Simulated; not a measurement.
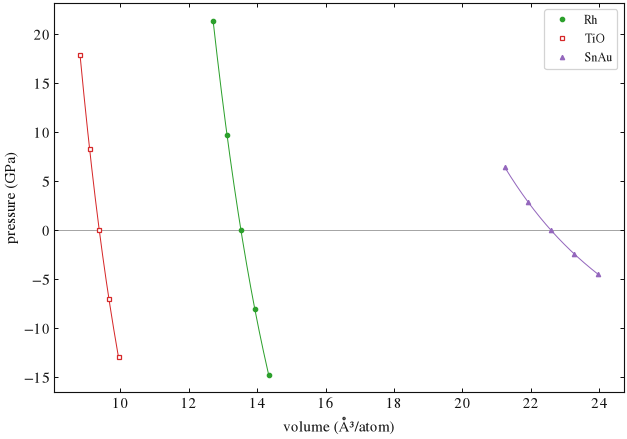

Plotted: pressure against volume, with one curve for each compound, for Rh, SnAu and TiO (all in space group P6_3/mmc (No. 194)).

How it was computed, with an electronic-structure code: third-order Birch-Murnaghan fit to density functional energies at scaled volumes of the given relaxed cell, shape and atoms relaxed at each volume (as far as symmetry leaves them free); energies count from the fitted minimum; plane waves with PAW datasets, Γ-centred k mesh. Level: PBEsol, no spin polarisation.

wave cutoff 420 eV; occupations Gaussian; smearing width 0.1 eV.

Settings that differ: Rh: k mesh 18×18×6; TiO: k mesh 18×18×8; SnAu: k mesh 12×12×8.

Order the curves by fitted equilibrium volume, smallest first.

TiO 9.39, Rh 13.52, SnAu 22.59 Å³/atom.

Order the curves by fitted bulk modulus, smallest first.

SnAu 88, TiO 253, Rh 295 GPa.

For Rh: how does the pressure vary with volume?

It falls from 21.34 GPa at volume 12.713 Å³/atom to −14.75 GPa at 14.336 Å³/atom, and changes sign near 13.53 Å³/atom.

Limits of the calculation: no spin polarisation, a magnetic state may lie lower (TiO).

Wall time of the runs with 4 atoms in the input, where recorded: PBEsol fixed-volume relaxation (12 runs), 8.7 to 30 s each; PBEsol cell relaxation (3 runs), 16 to 59 s each. They ran on one thread of various AMD EPYC, Arm Neoverse and Intel Xeon processors. This isn't a like-for-like benchmark. The hosts were shared with other jobs. The program was a development build.
